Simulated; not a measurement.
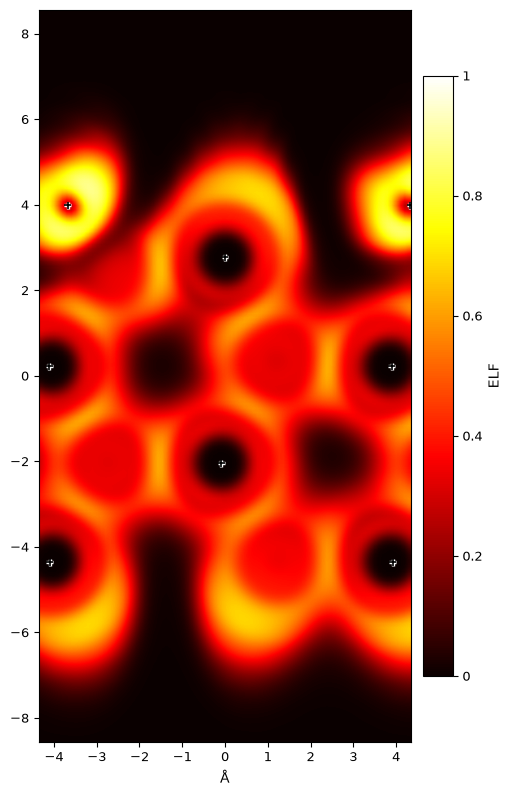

The ELF on a plane through atoms (crosses mark nuclei in the plane).

Level of theory: DFT PBEsol, scalar-relativistic, plane waves, PAW.

Candidates:
A. TlPd3, a = 4.25 Å, b = 4.25 Å, c = 7.78 Å, α = 90.00°, β = 90.00°, γ = 90.00°. Space group I4/mmm; changed on purpose from its base cell (equal strain along all axes, cell held, atoms relaxed: +3.0 %); computed pressure about −11 GPa in this cell.
B. Sn8HO (slab), a = 4.63 Å, b = 6.54 Å, c = 26.82 Å, α = 90.00°, β = 90.00°, γ = 90.00°. Computed without spin polarisation.
C. NiSb2, a = 5.03 Å, b = 6.17 Å, c = 3.75 Å, α = 90.00°, β = 90.00°, γ = 90.00°. Space group Pnnm; changed on purpose from its base cell (volume × 0.94, shape and atoms relaxed); computed pressure about 7 GPa in this cell; computed without spin polarisation.

> Which system is this?

Candidate B: Sn8HO on the (11̄0) plane of the calculation cell, a cut from vacuum to vacuum, which holds Sn and O.

Wall-clock times: PBEsol single point (8 atoms), 70 s on one thread of Arm Neoverse V2; PBEsol fixed-volume relaxation (6 atoms), 4.2 min on one thread of Arm Neoverse V1; PBEsol relaxation (10 atoms), 8 min on 4 threads of Arm Neoverse V2. This isn't a like-for-like benchmark. The hosts were shared, and the program was a development build.
